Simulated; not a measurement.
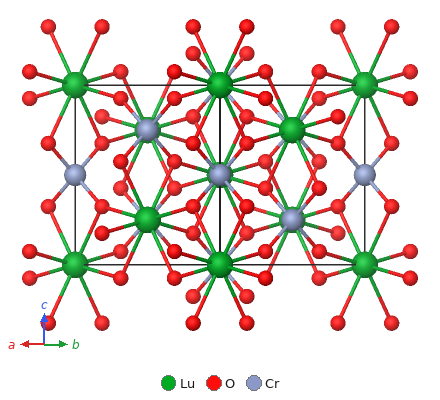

LuCrO$_{4}$ (I4_1/amd, No. 141): the end point of a relaxation with DFT, PAW plane waves, pbe+U.

```cif
data_structure
_symmetry_space_group_name_H-M 'I4_1/amd:1'
_symmetry_Int_Tables_number 141
_cell_length_a 7.0830
_cell_length_b 7.0830
_cell_length_c 6.2179
_cell_angle_alpha 90.000
_cell_angle_beta 90.000
_cell_angle_gamma 90.000
_cell_volume 311.95
loop_
_atom_site_label
_atom_site_type_symbol
_atom_site_symmetry_multiplicity
_atom_site_Wyckoff_symbol
_atom_site_fract_x
_atom_site_fract_y
_atom_site_fract_z
_atom_site_occupancy
Lu1 Lu 4 a 0.00000 0.00000 0.00000 1
O1 O 16 h 0.00000 0.18545 0.32431 1
Cr1 Cr 4 b 0.00000 0.00000 0.50000 1
```

What will a dark-field STEM-like image along [110] show? The image is simulated as a sum over atoms of Z^1.7, blurred by a 0.66 Å probe (no channelling). The display is stretched by a gamma of 0.8; percentages refer to the linear signal. Shot noise was added.

The projected structure repeats with a cell of 2.95 × 2.95 Å, 116°. The brightest columns hold 1 Lu + 1 Cr per repeat. The O columns make no clear peak of their own: they are too faint or too near a brighter column. The shortest distance between visible columns is 2.95 Å in projection (between Lu + Cr columns). Along the beam the structure repeats every 10.02 Å (by the cell; the image doesn't show it).

```csv
column,atoms along the beam per repeat,peak brightness
Lu + Cr,"1 Lu, 1 Cr",100 %
O,1 O,<5 %
```

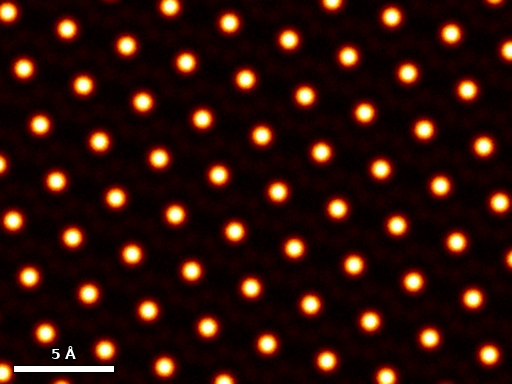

The simulated image.

Time and hardware: the run behind this (12 atoms in its input) took 3.4 min (wall time) on 2 threads of Arm Neoverse V2. Launch command: `dft run input.yaml --threads 2 --pin off --max-ram 4096MiB --backend cpu --events-out ev --progress --plain --runs-dir out`. The host was shared, and the program was a development build.
